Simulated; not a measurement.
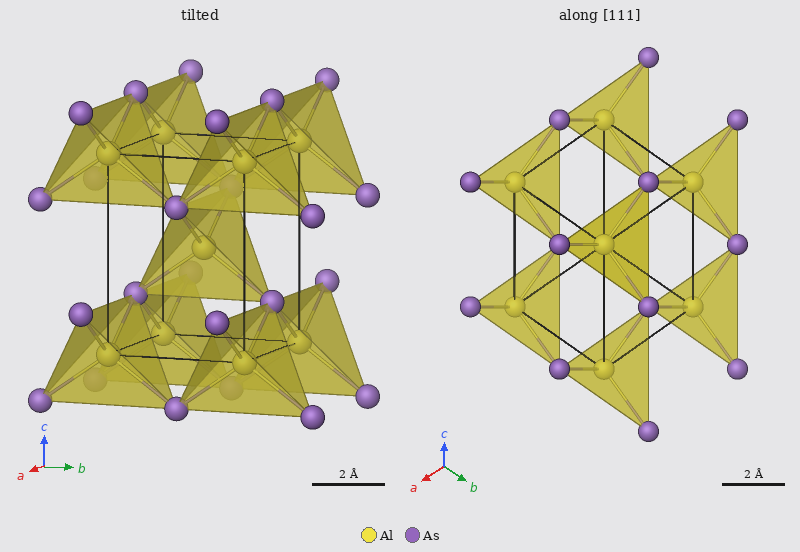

An orthographic polyhedral view of the structure, slightly off an axis and along [111]. The wireframe shows the conventional unit cell. Some neighbours outside the box are added.

Its composition is AlAs. It belongs to space group I-4m2 (No. 119) and has a body-centred tetragonal lattice. In the cell are 2 Al, 2 As, which makes 2 formula units. The polyhedra are AlAs4 tetrahedra; they share corners. Each Al atom is coordinated by four As in a tetrahedral arrangement at about 2.5 Å. Each As atom has four Al in a tetrahedral arrangement at about 2.5 Å around it. The bonds build a three-dimensional framework.

The structure was taken from a structure as deposited in the Crystallography Open Database. The cell was then strained or its atoms displaced on purpose. The program was used for an electronic-structure calculation on it.

Run time: the run behind this (2 atoms in its input) took 42 s (wall time) on one thread of Arm Neoverse V1, with a peak memory of 0.4 GiB. The host was shared, and the program was a development build.
